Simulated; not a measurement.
System: CdAu, space group Pm-3m (No. 221).

Structure:
```yaml
crystal:
  lattice:
    - [3.34000, 0.00000, 0.00000]
    - [0.00000, 3.34000, 0.00000]
    - [0.00000, 0.00000, 3.34000]
  atoms:
    - { symbol: Cd, position: [0.50000, 0.50000, 0.50000] }
    - { symbol: Au, position: [0.00000, 0.00000, 0.00000] }
```

One of the inputs:
```
crystal:
  lattice:
    - [3.34, 0.0, 0.0]
    - [0.0, 3.34, 0.0]
    - [0.0, 0.0, 3.34]
  atoms:
    - { symbol: Cd, position: [0.5, 0.5, 0.5] }
    - { symbol: Au, position: [0.0, 0.0, 0.0] }
kpoints:
  mp_grid: { grid: [10, 10, 10] }
  band_path:
    path:
      - [0.0, 0.0, 0.0]
      - [0.0, 0.5, 0.0]
      - [0.5, 0.5, 0.0]
      - [0.0, 0.0, 0.0]
      - [0.5, 0.5, 0.5]
      - [0.0, 0.5, 0.0]
      - [0.5, 0.5, 0.5]
      - [0.5, 0.5, 0.0]
    npoints: 8
scf:
  occupations: { method: fermi_dirac, width: 0.03 }
hamiltonian:
  xc: pbe
  pseudopotentials: { kind: paw }
output:
  forces: true
  stress: true
  eigenvalues: true
  efg: { contact_densities: true }
  populations: true
  bader: true
  dos: { projected: true, de: 0.2, e_range: [-14, 8] }
```

How it was computed, with an electronic-structure code: periodic Kohn-Sham DFT of a crystal at fixed atoms, scaled to the stated factor times the given cell; pressure positive in compression. Level: PBE, no spin-orbit coupling.

```json
{"setting": "method", "value": "frozen-core PAW"}
{"setting": "relativity", "value": "scalar"}
{"setting": "k mesh", "value": "10×10×10"}
{"setting": "occupations", "value": "Fermi–Dirac"}
{"setting": "smearing width", "value": "0.03 eV"}
{"setting": "wave cutoff", "value": "420 eV"}
{"setting": "PAW set", "value": "soft_2"}
```

V(given) is 18.63 Å³/atom.

Describe the result: the pressure against V/V(given). The V/V(given) takes the values 0.96, 0.98, 1.00, 1.02, 1.04.

The pressure falls from 9.672 GPa at V/V(given) 0.96 to 0.253 GPa at 1.04.

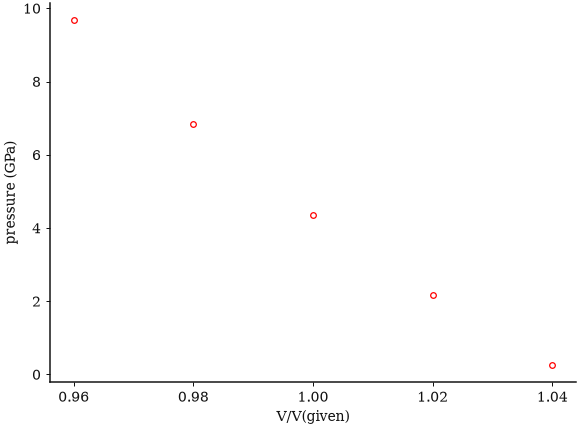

Keep in mind: no spin-orbit coupling on heavy atoms; the volumes run don't bracket the minimum of the energy, so any equilibrium value is extrapolated.

Cost: 5 timed runs behind this (inputs of 2 atoms) needed 1.6 to 8.3 s of wall time each (median 1.7 s), on one thread (processor not recorded). The program was a development build.
